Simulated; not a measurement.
Si53O2 (cell with a defect), 55 atoms, a = 11.60 Å, b = 11.60 Å, c = 11.60 Å, α = 60.00°, β = 60.00°, γ = 60.00°.

The program warned that a starting moment wasn't kept; spin-polarised, but the moments vanished.

Computed with DFT PBE, scalar-relativistic, plane waves, PAW.

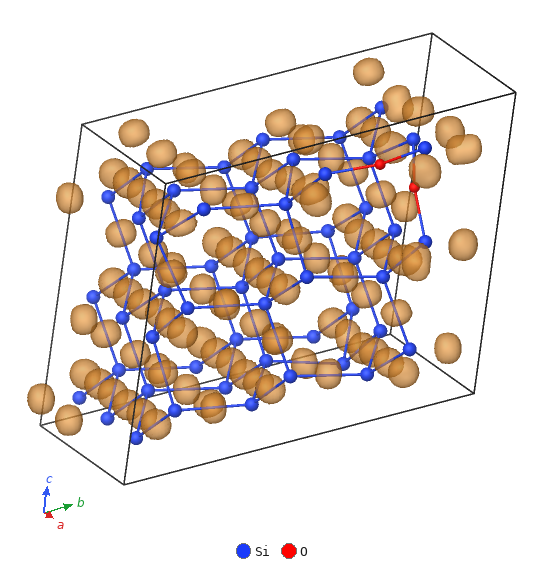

Si53O2 (cell with a defect). Isosurface of the ELF at 0.9 (orange), seen slightly off an axis. Core shells and regions of very low density are left out. Sticks mark near contacts.

Describe the localisation domains.

Answer. At this value the surface marks out 104 regions between bonded Si–Si atoms (shared pairs), counted in one cell of 55 atoms. Regions shared between cells count once. Profiles from the grid: Si–O (1.69 Å): the ELF peaks at about 0.85 between the atoms, as expected for a polar covalent bond. Si–Si (2.34 Å): the ELF peaks at about 0.95 between the atoms, as expected for a shared electron pair.

Does the calculation give a band gap?

Answer. It is gapped, with a Kohn–Sham gap of 0.26 eV on the k-point mesh (the band edges may lie off the mesh, which would make the gap smaller).

Run time: the PBE relaxation behind this (55 atoms in its input) took 2.6 min of wall time on 8 threads of Intel Xeon at 2.5 GHz (Skylake/Cascade Lake), with a peak memory of 8.3 GiB. The host was shared with other jobs. The program was a development build.
